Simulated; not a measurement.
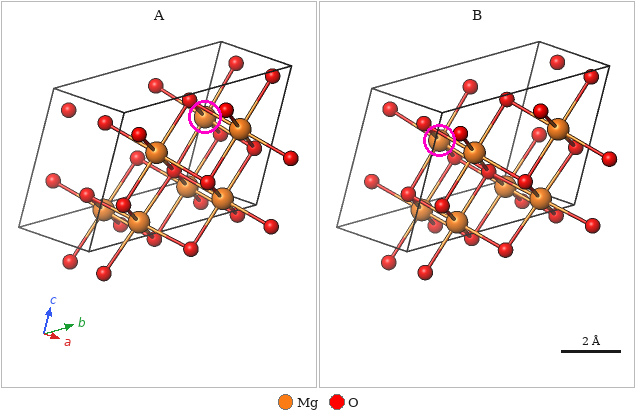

The two relaxed end points of a path for a defect cell of composition Mg$_{7}$O$_{8}$ with a Mg vacancy (15 atoms in the cell). Style: ball-and-stick. Shown: the reduced simulation cell (origin moved), slightly off an axis. The moving atom is ringed, with any periodic copies. Lengths and directions refer to the drawn axes. Bonds to atoms that aren't drawn are left out.

All numbers below come from DFT PBE, scalar-relativistic, plane waves, PAW.

The input:
```yaml
crystal:
  lattice:
    - [0.0, 4.2538458108, -4.2538458108]
    - [4.2538458108, 4.2538458108, 0.0]
    - [4.2538458108, 0.0, -4.2538458108]
  atoms:
    - { symbol: Mg, position: [0.0, 0.5, 0.5] }
    - { symbol: Mg, position: [0.5, 0.0, 0.5] }
    - { symbol: Mg, position: [0.5, 0.5, 0.5] }
    - { symbol: Mg, position: [0.0, 0.0, 1.0] }
    - { symbol: Mg, position: [0.0, 0.5, 1.0] }
    - { symbol: Mg, position: [0.5, 0.0, 1.0] }
    - { symbol: Mg, position: [0.5, 0.5, 1.0] }
    - { symbol: O, position: [0.2601832054, 0.7398167946, 0.2398167946] }
    - { symbol: O, position: [0.2601832054, 0.2601832054, 0.2398167946] }
    - { symbol: O, position: [0.75, 0.75, 0.25] }
    - { symbol: O, position: [0.7398167946, 0.2601832054, 0.2398167946] }
    - { symbol: O, position: [0.2601832054, 0.7398167946, 0.7601832054] }
    - { symbol: O, position: [0.25, 0.25, 0.75] }
    - { symbol: O, position: [0.7398167946, 0.7398167946, 0.7601832054] }
    - { symbol: O, position: [0.7398167946, 0.2601832054, 0.7601832054] }
basis:
  ecutwfc: 420
kpoints:
  mp_grid: { grid: [4, 4, 4] }
hamiltonian:
  xc: pbe
scf:
  occupations: { method: gaussian, width: 0.05 }
output:
  forces: true
neb:
  images: 5
  f_tol: 0.05
  max_iterations: 60
  order_check: false
  final_atoms:
    - { symbol: Mg, position: [0.0, 0.0, 0.5] }
    - { symbol: Mg, position: [0.5, 0.0, 0.5] }
    - { symbol: Mg, position: [0.5, 0.5, 0.5] }
    - { symbol: Mg, position: [0.0, 0.0, 1.0] }
    - { symbol: Mg, position: [0.0, 0.5, 1.0] }
    - { symbol: Mg, position: [0.5, 0.0, 1.0] }
    - { symbol: Mg, position: [0.5, 0.5, 1.0] }
    - { symbol: O, position: [0.2601831998, 0.7601831998, 0.2398168002] }
    - { symbol: O, position: [0.2601831998, 0.2398168002, 0.2398168002] }
    - { symbol: O, position: [0.7398168002, 0.7601831998, 0.2398168002] }
    - { symbol: O, position: [0.75, 0.25, 0.25] }
    - { symbol: O, position: [0.25, 0.75, 0.75] }
    - { symbol: O, position: [0.2601831998, 0.2398168002, 0.7601831998] }
    - { symbol: O, position: [0.7398168002, 0.7601831998, 0.7601831998] }
    - { symbol: O, position: [0.7398168002, 0.2398168002, 0.7601831998] }
```

Launched with:
```bash
dft run input.yaml --threads 4 --pin off --max-ram 9216MiB --backend cpu --events-out ev --progress --plain --runs-dir out
```

Question: What barrier does the band find between them, and by what path?

Answer: The barrier is about 1.84 eV in both directions, with image 3 at the top; the ends have the same energy. It is a vacancy jump: a nearby atom moves into the empty site and leaves its own site empty. A Mg atom travels furthest, 3.01 Å from end to end, along −b, on a straight line. At the highest image its nearest neighbour (O) is 1.79 Å away, against 2.13 Å at the start, and the surrounding atoms stand up to 0.23 Å off the mean of their end positions. The band is converged.

Energies of the converged images:

| image | path (Å) | E (eV) |
| --- | --- | --- |
| 0 | 0.00 | 0.000 |
| 1 | 0.54 | 0.400 |
| 2 | 1.08 | 1.255 |
| 3 | 1.62 | 1.840 |
| 4 | 2.15 | 1.255 |
| 5 | 2.69 | 0.400 |
| 6 | 3.23 | 0.000 |

The geometry at the top of the path:

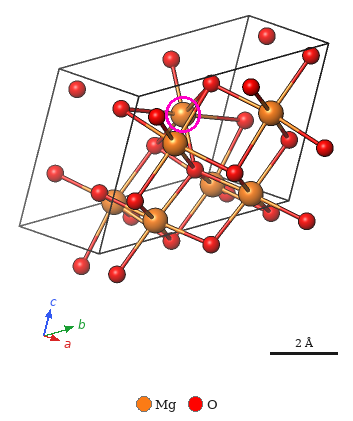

Limits of the set-up: the periodic images lie only 6.0 Å apart, so the values are limited by the cell's size.

Run time: the PBE path search behind this (15 atoms in its input) took 5.7 min on 4 threads of Arm Neoverse V2, with a peak memory of 2 GiB. The host was shared, and the program was a development build.
